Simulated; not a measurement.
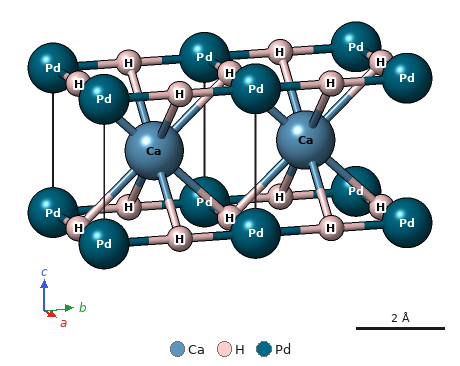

This is the input geometry for a relaxation of solid CaH2Pd (set up in P4/mmm). A ball-and-stick model of the cell of the calculation, repeated 1 × 2 × 1 with one cell outlined, seen slightly off an axis.

Case: cell and atoms relaxed tightly for response.

These are results of DFT LDA, scalar-relativistic, plane waves, PAW, not measurements.

The input:
```yaml
crystal:
  lattice:
    - [3.6550537493, 0.0, 0.0]
    - [0.0, 3.6550537493, 0.0]
    - [0.0, 0.0, 3.3798544543]
  atoms:
    - { symbol: Ca, position: [0.5, 0.5, 0.5] }
    - { symbol: H, position: [0.5, 0.0, 0.0] }
    - { symbol: H, position: [0.0, 0.5, 0.0] }
    - { symbol: Pd, position: [0.0, 0.0, 0.0] }
basis:
  ecutwfc: 420
kpoints:
  mp_grid: { grid: [12, 12, 12] }
hamiltonian:
  xc: lda
scf:
  occupations: { method: fermi_dirac, width: 0.15 }
output:
  forces: true
  stress: true
  eigenvalues: true
  write_density: true
  write_potential: true
  elf: true
  volumetric_format: npy
relax:
  adjacent_minimum: "off"
  f_tol: 0.001
  max_steps: 60
  cell: { stress_tol: 0.01 }
```

Run as
```bash
dft run input.yaml --threads 1 --pin off --max-ram 3072MiB --backend cpu --events-out ev --progress --plain --runs-dir out
```

**Where does the relaxation end?**

Over 3 accepted moves (5 points after the start) the energy falls by 0.2 meV per atom. All forces vanish by symmetry, so only the cell relaxes. The pressure goes from −0.09 to 0.00 GPa. The line search rejected the trial step at point 2 of the run. At 1 point the geometry stayed and the basis and grid were re-selected for the new cell (energy shift of less than 0.05 meV per atom at most each time). The atoms keep their places relative to the cell (all moves are under 0.005 Å). The drawn cell changes as follows: a = b 3.655 → 3.645 Å (−0.3 %), c 3.380 → 3.406 Å (+0.8 %); the volume changes by +0.2 %. Near-neighbour distances that change, for instance: Ca1–Ca1 3.380 → 3.406 Å, H2–Pd4 1.828 → 1.822 Å, Ca1–H2 2.489 → 2.494 Å. The space group stays P4/mmm (No. 123).

History of the run:

```
step  E − E(0), meV/atom  pressure, GPa  volume, Å³/atom                      note
   0                0.00          -0.09           11.288                          
   1               -0.18          -0.12           11.327                          
   2               -0.19           0.13           11.298                  rejected
   3               -0.19          -0.01           11.313                          
   4               -0.19           0.00           11.312                          
   5               -0.20           0.00           11.312  same geometry, new basis
```

The LDA cell relaxation behind this (4 atoms in its input) needed 60 s of wall time on one thread of Arm Neoverse V1, with a peak memory of 0.42 GiB. The host was shared with other jobs. The program was a development build.
